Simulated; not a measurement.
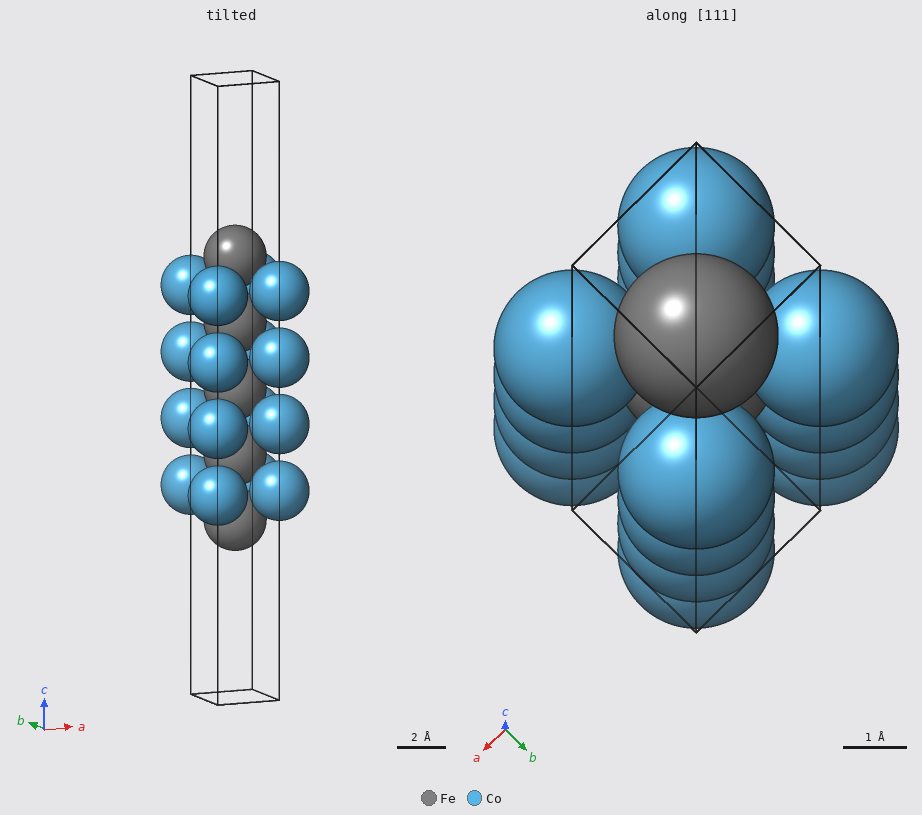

Structure drawing (space-filling), viewed slightly off an axis and along [111]. The edges of the simulation cell are marked.

It has the composition Fe5Co4. Counting shared atoms by their share gives 5 Fe, 4 Co, or 9 atoms.

The starting point was a structure as deposited in the Crystallography Open Database, from which, or from its relaxed cell, a slab was cut. The atoms were relaxed in a fixed cell with DFT PBEsol, scalar-relativistic, plane waves, PAW.

The PBEsol relaxation behind this (9 atoms in its input) took 2.4 min of wall time on 2 threads of Intel Xeon 6975P-C (Granite Rapids), with a peak memory of 1.2 GiB. The host was shared with other jobs. The program was a development build.
